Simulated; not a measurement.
Fe

Input

```
crystal:
  lattice:
    - [2.4313698107, 0.0, 0.0]
    - [1.2092116315, 2.374294827, 0.0]
    - [0.0073057655, -0.0001620192, 4.3013861668]
  atoms:
    - { symbol: Fe, position: [0.13699537, 0.22948466, 0.2499991], spin: 3.0 }
    - { symbol: Fe, position: [0.86300463, 0.77051534, 0.7500009], spin: 3.0 }
hamiltonian:
  xc: r2scan
  pseudopotentials: { kind: paw }
magnetization:
  spin_polarized: true
kpoints:
  mp_grid: { grid: [12, 11, 6] }
scf:
  occupations: { method: fermi_dirac, width: 0.05 }
output:
  forces: true
  stress: true
  eigenvalues: true
  write_density: true
  write_potential: true
  elf: true
  volumetric_format: npy
```

Run with:

```sh
dft run input.yaml --threads 2 --pin off --max-ram 5632MiB --backend cpu --events-out ev --progress --plain --runs-dir out
```

Below, planes, directions and counts refer to the cell of the magnetic structure (a = 2.43 Å, b = 4.75 Å, c = 4.30 Å, α = 90.00°, β = 89.90°, γ = 90.16°).

Space group P-1; a cell that goes back to a database of computed crystals (as listed there, or changed since), not necessarily the ambient phase; computed pressure about −3 GPa in this cell; spin-polarised.

These are results of Kohn-Sham DFT of a periodic cell, r2SCAN, built-in PAW, not measurements.

The density is the valence pseudo-density of a PAW calculation; it isn't the true density close to the nuclei.

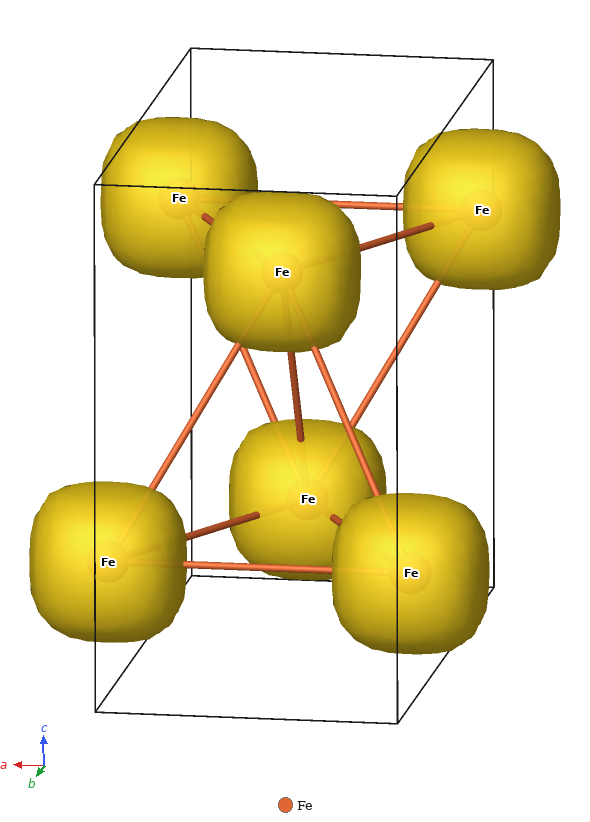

Figure 1. Isosurface of the magnetisation density (up minus down) at +0.6 e/Å³ (yellow), seen at an oblique angle. Sticks mark near contacts.

Describe the spin distribution.

The largest spin moments sit on Fe: +2.9 μB (×4) in one cell of 4 atoms: parallel moments (a ferromagnetic arrangement) in this solution. The cell of the calculation (2 atoms) carries 5.7 μB of net spin moment.

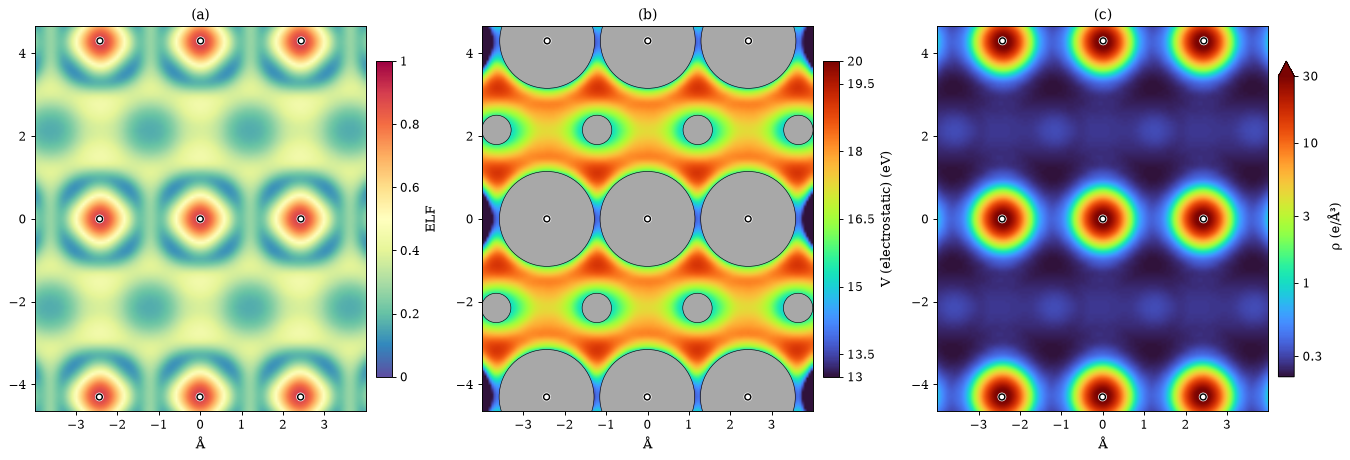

Figure 2. (a) ELF; (b) electrostatic potential (local pseudopotential plus Hartree) felt by an electron; (c) valence electron density on the (010) plane of the cell of the magnetic structure. Circles mark the nuclei in the plane (Fe). Grey discs cover the atomic cores in the potential map.

Interpret the plot.

The plane passes through Fe nuclei.
Fe–Fe (2.43 Å): ρ at the midpoint is about 0.38 e/Å³; the ELF is about 0.25 at the midpoint: no localised pair shows between them.
Between the atoms the lowest density in this plane is 0.21 e/Å³.
The features right at Fe lie inside the PAW spheres, where the map follows smoothed inner orbitals and isn't to be read closely.
Outside the cores the potential energy rises away from the atoms and is highest about 1.5 Å from the nearest atoms; its zero is arbitrary.

Does the calculation give a band gap?

It is gapless in this calculation (a metal or semimetal).

Time and hardware: the r2SCAN single point behind this (2 atoms in its input) needed 97 s of wall time on 2 threads of Intel Xeon at 2.5 GHz (Skylake/Cascade Lake), with a peak memory of 0.74 GiB. The host was shared with other jobs. The program was a development build.
